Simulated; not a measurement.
# Geometry relaxation, with input and output: Al₂₄O₃₅ (charge +2) (part 1 of 4)

Al₂₄O₃₅ (defect cell, 59 atoms in the cell, total charge +2), computed with DFT PBE, scalar-relativistic, plane waves, PAW, no spin polarisation.

The structure derives from an entry of the Crystallography Open Database.

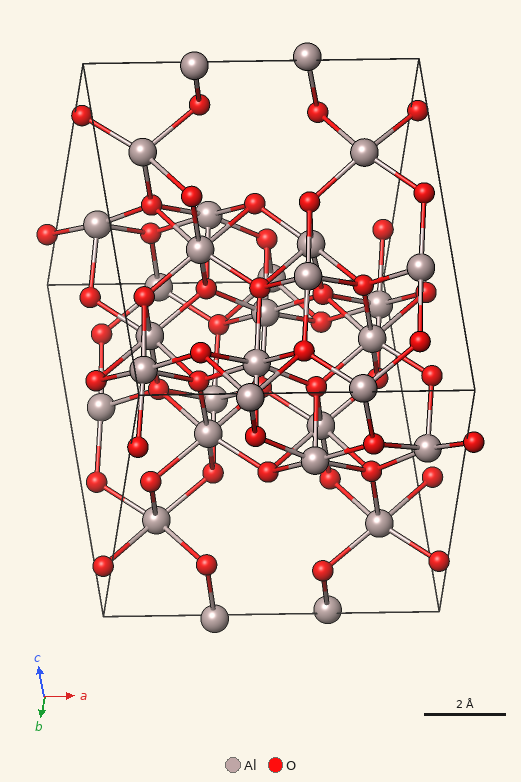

**Figure 1.** The structure as given in the input (ball-and-stick view of the cell of the calculation, seen at an oblique angle). An atom can appear more than once, as a periodic image. Near neighbours in the periodic cell (some may lie outside the picture): Al has 6 O at 1.86 to 2.04 Å; Al has 5 O at 1.81 to 1.99 Å; O has 4 Al at 1.81 to 2.04 Å.

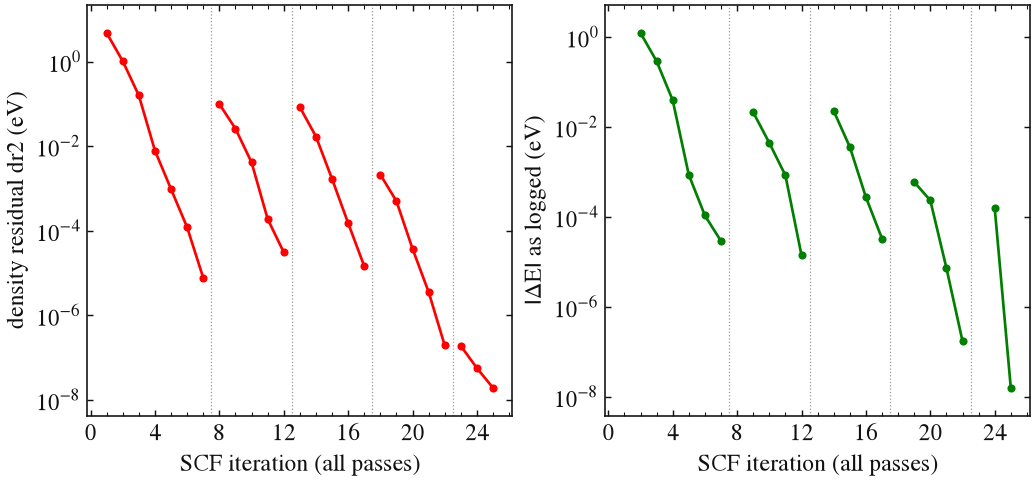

**Figure 2.** Convergence of the self-consistent field: density residual dr2 and size of the energy change against the SCF iteration. The dotted lines part the SCF passes of the relaxation: geometry steps, rejected trials and re-solves on a re-selected basis. The 5 passes take 3 to 7 iterations each, 25 in all.

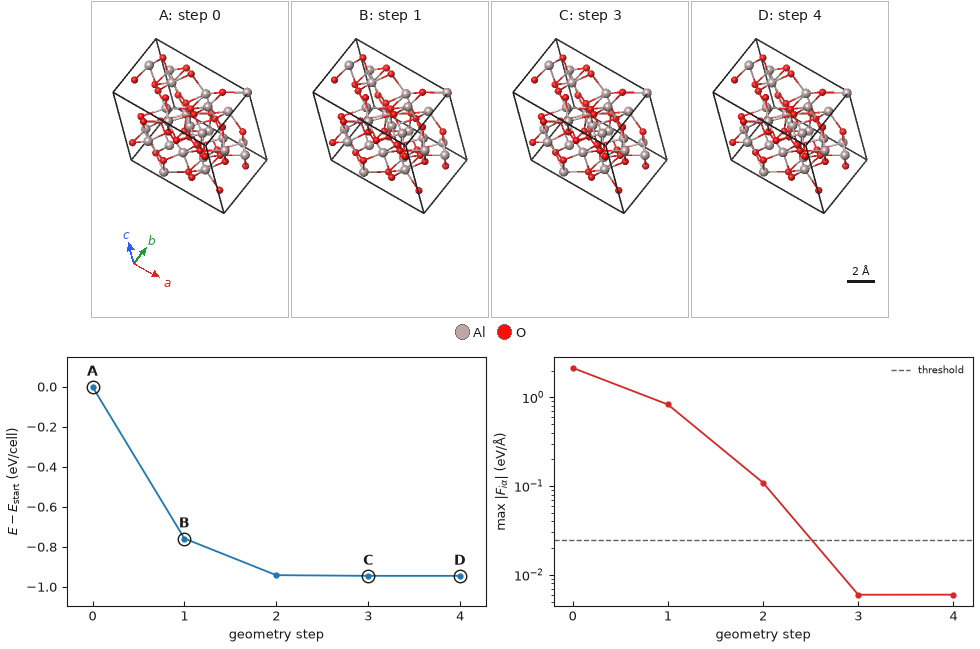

**Figure 3.** Frames of the relaxation (ball-and-stick view of the cell of the calculation (origin shifted), seen at an oblique angle) above the curves, on which the letters mark them (the first geometry is step 0 here and step 1 in the log).

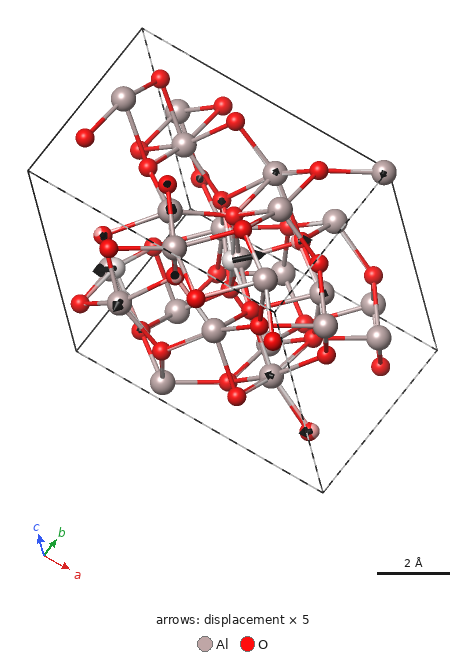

**Figure 4.** Start (faint) and end (solid) with the displacements as black arrows, magnified 5 times (ball-and-stick view of the cell of the calculation (origin shifted), seen at an oblique angle). The energy falls by 0.945 eV per cell of the calculation in 4 geometry steps. The largest force component goes from 2.1 to 0.006 eV/Å. The atom that moves furthest is Al24 (0.19 Å). Largest moves by element: Al 0.19 Å, O 0.08 Å. The cell stays as it was. Among the contacts that change: Al24–O57 1.918 → 1.804 Å, Al13–O53 1.899 → 1.804 Å, Al18–O57 2.015 → 2.061 Å, Al17–O40 1.930 → 1.974 Å. Among the angles that change: Al9–O43–Al24 100.6° → 110.4°, O31–Al3–O44 157.6° → 149.9°, O36–Al13–O53 94.4° → 101.3°. (Atoms are counted from 1 in the order of the input.)

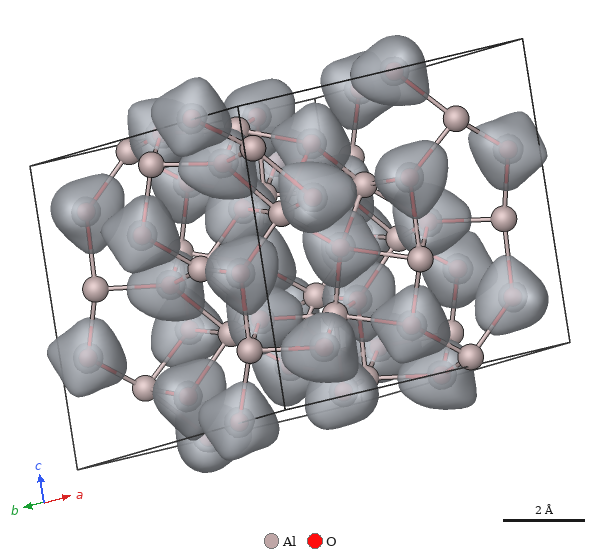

**Figure 5.** Isosurface of the ELF at 0.7 (grey), seen at an oblique angle. Core shells and regions of very low density are left out. Sticks mark near contacts. The outline is the calculation cell. Values along some short contacts: Al–O (1.77 Å): the ELF is about 0.85 at the midpoint. Al–O (1.83 Å): the ELF is about 0.80 at the midpoint. The fields are those of the smooth PAW valence density.

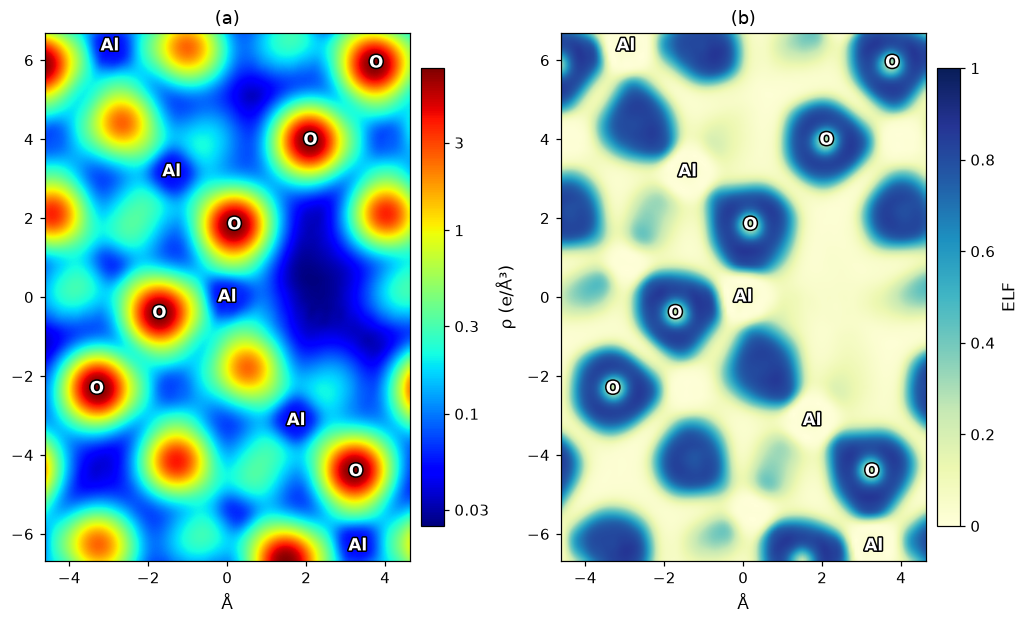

**Figure 6.** (a) valence electron density; (b) electron localisation function on the (101) plane of the calculation cell. Al–O (1.77 Å): ρ at the midpoint is about 0.76 e/Å³; the ELF is about 0.85 at the midpoint. Al–O (1.84 Å): ρ is about 0.68 e/Å³ halfway; the ELF is about 0.85 at the midpoint. Al–O (1.88 Å): ρ is about 0.61 e/Å³ halfway; the ELF is about 0.80 at the midpoint. Al–O (1.99 Å): ρ is about 0.49 e/Å³ halfway; the ELF is about 0.75 at the midpoint. Away from the nuclei the density in this plane falls to 0.02 e/Å³ at its lowest.

The input that produced these results follows, with the program's output.

Input file:
```yaml
crystal:
  lattice:
    - [0.0, 8.3289290079, 0.0]
    - [7.2130641072, -1.3881548346, -4.374498418]
    - [-7.2130641072, -1.3881548346, -4.374498418]
  atoms:
    - { symbol: Al, position: [0.8239399832, 0.8042450951, 0.1379461622] }
    - { symbol: Al, position: [0.3247257268, 0.6378613945, 0.3049699787] }
    - { symbol: Al, position: [0.8185084965, 0.1265341177, 0.8040202955] }
    - { symbol: Al, position: [0.323611239, 0.9731285322, 0.9708864563] }
    - { symbol: Al, position: [0.8229771765, 0.4718493585, 0.4733851804] }
    - { symbol: Al, position: [0.3202697496, 0.3041387016, 0.6372643483] }
    - { symbol: Al, position: [0.9252862489, 0.1116276664, 0.445326505] }
    - { symbol: Al, position: [0.4245037622, 0.9446008949, 0.6117086405] }
    - { symbol: Al, position: [0.9270791711, 0.4467997928, 0.1241749165] }
    - { symbol: Al, position: [0.4256183212, 0.2786883154, 0.2764471338] }
    - { symbol: Al, position: [0.9262502573, 0.7761894046, 0.7777242318] }
    - { symbol: Al, position: [0.4289575929, 0.6123043941, 0.9454282866] }
    - { symbol: Al, position: [0.6634426182, 0.3545135129, 0.6826034893] }
    - { symbol: Al, position: [0.1751752504, 0.1962134961, 0.8614270443] }
    - { symbol: Al, position: [0.6754743022, 0.6941591846, 0.3617447609] }
    - { symbol: Al, position: [0.176532001, 0.5282309055, 0.5288717449] }
    - { symbol: Al, position: [0.675303916, 0.0271357404, 0.0286080485] }
    - { symbol: Al, position: [0.1764817778, 0.8653596829, 0.1984150579] }
    - { symbol: Al, position: [0.5727455714, 0.0511577058, 0.3842140426] }
    - { symbol: Al, position: [0.0737537857, 0.8878240977, 0.5554110932] }
    - { symbol: Al, position: [0.574052563, 0.3881415734, 0.053357724] }
    - { symbol: Al, position: [0.0739225054, 0.2209614767, 0.2224354576] }
    - { symbol: Al, position: [0.5726938552, 0.7206994846, 0.7213389751] }
    - { symbol: Al, position: [0.0841703771, 0.5640986167, 0.8897290637] }
    - { symbol: O, position: [0.3746138014, 0.227414468, 0.0221570942] }
    - { symbol: O, position: [0.874613102, 0.7266404513, 0.5229322763] }
    - { symbol: O, position: [0.3746136618, 0.5599093295, 0.6896641014] }
    - { symbol: O, position: [0.8746143192, 0.0605448864, 0.1890255297] }
    - { symbol: O, position: [0.3746135141, 0.8931208151, 0.3564494819] }
    - { symbol: O, position: [0.5279825768, 0.406518268, 0.8411483638] }
    - { symbol: O, position: [0.0237457686, 0.2448760758, 0.0064220915] }
    - { symbol: O, position: [0.5280014208, 0.7408650817, 0.5096407963] }
    - { symbol: O, position: [0.0283010325, 0.5741179316, 0.6778304837] }
    - { symbol: O, position: [0.5285654153, 0.0752425155, 0.1757772196] }
    - { symbol: O, position: [0.0273116099, 0.9075301272, 0.3433858208] }
    - { symbol: O, position: [0.7209270793, 0.5717426963, 0.6754549403] }
    - { symbol: O, position: [0.2212447384, 0.4084232824, 0.8430522392] }
    - { symbol: O, position: [0.7219158531, 0.9061876749, 0.3420418174] }
    - { symbol: O, position: [0.2212269859, 0.7399344145, 0.5087091563] }
    - { symbol: O, position: [0.7254792514, 0.2431522846, 0.0046993346] }
    - { symbol: O, position: [0.2206644378, 0.0737984743, 0.1743344661] }
    - { symbol: O, position: [0.6254053038, 0.7727783806, 0.9771329298] }
    - { symbol: O, position: [0.1225327622, 0.6042242121, 0.1411054238] }
    - { symbol: O, position: [0.6266893458, 0.1084628145, 0.6453458209] }
    - { symbol: O, position: [0.1232963294, 0.9404310587, 0.8105361406] }
    - { symbol: O, position: [0.6259308488, 0.439038638, 0.3091447499] }
    - { symbol: O, position: [0.1238236585, 0.2724395666, 0.4767919568] }
    - { symbol: O, position: [0.9716110554, 0.7558454082, 0.9894338711] }
    - { symbol: O, position: [0.4730413702, 0.5924597044, 0.1569368067] }
    - { symbol: O, position: [0.9692878552, 0.097039613, 0.6599994685] }
    - { symbol: O, position: [0.4727335378, 0.9271394213, 0.8243362367] }
    - { symbol: O, position: [0.9719498897, 0.4253019251, 0.3279649935] }
    - { symbol: O, position: [0.4685527229, 0.2569430623, 0.4879949241] }
    - { symbol: O, position: [0.7799381702, 0.5895708327, 0.1525336562] }
    - { symbol: O, position: [0.2764952517, 0.425239244, 0.322432371] }
    - { symbol: O, position: [0.7772769918, 0.921610237, 0.8242711417] }
    - { symbol: O, position: [0.2806770816, 0.7615796246, 0.9926306054] }
    - { symbol: O, position: [0.7776180948, 0.2601380039, 0.4937283565] }
    - { symbol: O, position: [0.2761864561, 0.0926348003, 0.6571125034] }
  host:
    lattice:
      - [2.4043547024, 1.3881548346, 4.374498418]
      - [-2.4043547024, 1.3881548346, 4.374498418]
      - [0.0, -2.7763096693, 4.374498418]
    atoms:
      - { symbol: Al, position: [0.352145352, 0.352145352, 0.352145352] }
      - { symbol: Al, position: [0.147854648, 0.147854648, 0.147854648] }
      - { symbol: Al, position: [0.647854648, 0.647854648, 0.647854648] }
      - { symbol: Al, position: [0.852145352, 0.852145352, 0.852145352] }
      - { symbol: O, position: [0.5561715154, 0.9438284846, 0.25] }
      - { symbol: O, position: [0.25, 0.5561715154, 0.9438284846] }
      - { symbol: O, position: [0.9438284846, 0.25, 0.5561715154] }
      - { symbol: O, position: [0.4438284846, 0.0561715154, 0.75] }
      - { symbol: O, position: [0.75, 0.4438284846, 0.0561715154] }
      - { symbol: O, position: [0.0561715154, 0.75, 0.4438284846] }
total_charge: 2
basis:
  ecutwfc: 420
  xc_grid: 2
kpoints:
  mp_grid: { grid: [2, 2, 2], shift: [0.5, 0.5, 0.5] }
hamiltonian:
  xc: pbe
scf:
  occupations: { method: gaussian, width: 0.01 }
output:
  forces: true
  stress: false
  eigenvalues: true
  charged_corrections:
    defect_position: [0.875, 0.39372384, 0.85627616]
    epsilon: [[10.1759, 0.0, 0.0], [0.0, 10.1759, 0.0], [0.0, 0.0, 12.5375]]
  write_density: true
  write_potential: true
  elf: true
  volumetric_format: npy
relax:
  adjacent_minimum: "off"
  f_tol: 0.025
  max_steps: 60
```

Command:
```bash
dft run input.yaml --threads 8 --pin off --max-ram 22528MiB --backend cpu --events-out ev --progress --plain --runs-dir out
```

The program's output:
```
Engine: dft, x86_64-unknown-linux-gnu
Pseudopotentials: kind: paw
Pseudopotential: Al, paw, valence charge 3, recommended cutoff 420 eV (normal), Al.paw
Pseudopotential: O, paw, valence charge 6, recommended cutoff 420 eV (normal), O.paw
Functional definition: PBE
  parameter kappa = 0.804
  parameter beta = 0.06672455060314922
  exchange = pbe_x(kappa = kappa, mu = beta*pi^2/3)
  correlation = pbe_c(beta = beta)
Crystal: 59 atoms, lattice volume = 525.614 Å³
Basis set: ecut = 420 eV, 10293 PW (Γ), exchange–correlation on 120×120×120 points (8 copies of the dense FFT grid, shifted against one another)
Bands: 199, of which v1, the nominal top of the filled ones, is band 140 counted from 1 (139 counted from 0)
Symmetry: 1 space group operations
Space group: P1 (ITA 1), of the structure as read, at distance tolerance 8.1e-5 Å
k-points: 4 of 8 (time reversal used)
Non-local potential: Al, projectors of the file, l = 0: 2, l = 1: 2, l = 2: 1
Non-local potential: O, projectors of the file, l = 0: 2, l = 1: 2, l = 2: 1
PAW form: soft (Blöchl's): semilocal exchange-correlation on the pseudo side does not see the compensation charge
PAW one-centre angular grid: Al, 110 points (default); XC on 64 Gauss nodes
PAW one-centre angular grid: O, 110 points (default); XC on 64 Gauss nodes
Initial density: superposition of atomic densities (neutral atoms scaled as one to the charged cell's electrons: chi_scale 0, normalization atom), corrected by the library's trained network
Initial wavefunctions: pseudopotential atomic-orbital guess
Functional: x = pbe(κ = 0.804, μ = 0.2195149727645171), c = pbe(β = 0.06672455060314922)
SCF iter   1: F=—  HF=-32867.078571 eV  |F-HF|=—  |Δ(HF+E_count)|=         —  Δρ=2.00e-2  dr2=4.78e0  ethr=1.77e-3  ⟨swp⟩=7.0  Hψ=3718  notcnv=0  defer=75
preconditioner: auto → Resta (q_TF=auto, 2.456 Å⁻¹)  ε∞=3.5  [insulator: Δε(μ)=3.799 eV  Ē_g=17.084 eV  σ=0.010 eV  W_gap=1.00  n_scr=130 (ndim 8)  ℏωp=27.1 eV  f_vac=0.000  D(μ)=0.00/eV (n_scr^D=0)  ε∞_Penn≈3.5]
SCF iter   2: F=—  HF=-32865.841340 eV  |F-HF|=—  |Δ(HF+E_count)|=    1.24e0  Δρ=7.22e-3  dr2=1.03e0  ethr=1.71e-3  ⟨swp⟩=3.0  Hψ=1314  notcnv=0  defer=214
SCF iter   3: F=—  HF=-32865.549158 eV  |F-HF|=—  |Δ(HF+E_count)|=   2.92e-1  Δρ=3.73e-3  dr2=1.59e-1  ethr=3.69e-4  ⟨swp⟩=3.5  Hψ=965  notcnv=0  defer=214
SCF iter   4: F=—  HF=-32865.509647 eV  |F-HF|=—  |Δ(HF+E_count)|=   3.95e-2  Δρ=1.12e-3  dr2=7.90e-3  ethr=5.68e-5  ⟨swp⟩=3.2  Hψ=1028  notcnv=0  defer=214
SCF iter   5: F=—  HF=-32865.510511 eV  |F-HF|=—  |Δ(HF+E_count)|=   8.65e-4  Δρ=4.85e-4  dr2=9.69e-4  ethr=2.82e-6  ⟨swp⟩=2.0  Hψ=1268  notcnv=0  defer=214
SCF iter   6: F=—  HF=-32865.510403 eV  |F-HF|=—  |Δ(HF+E_count)|=   1.08e-4  Δρ=1.55e-4  dr2=1.21e-4  ethr=3.46e-7  ⟨swp⟩=2.0  Hψ=1152  notcnv=0  defer=214
SCF iter   7: F=-32865.510429 eV  HF=-32865.510433 eV  |F-HF|=3.37e-6  |Δ(HF+E_count)|=   2.91e-5  Δρ=2.95e-5  dr2=7.71e-6  ethr=5.58e-9  ⟨swp⟩=22.0  Hψ=8602  notcnv=0
SCF 1 converged in 7 iterations: F = -32865.510429 eV  dr2 = 7.71e-6
  greatest PAW one-centre occupation: 0.860 electrons in one spin orbital (limit 2), on the O atom at site 57 (counted from 0), in its partial waves of l = 0
relax step   1: F+E_penalty+E_count = -32865.51042918 eV  Δ(F+E_penalty+E_count) = +0.000e0 eV  max|allowed force component| = 2.145e0 eV/Å  Δτ_max = 0.0000 Å  (7 SCF iters, dr2 threshold 1.56e-5 eV, accepted)
Initial density: handed on by an earlier stage of this run
Initial wavefunctions: those handed on with the density
iter 1 solved again at ethr=3.54e-5 eV; its pass at ethr=3.10e-3 eV (dr2=9.91e-2 eV) is discarded
```

The PBE relaxation behind this (59 atoms in its input) took 42 s of wall time on 8 threads of virtual AMD Turin (Zen 5), with a peak memory of 2.2 GiB. The machine was shared, and the program was a development build.
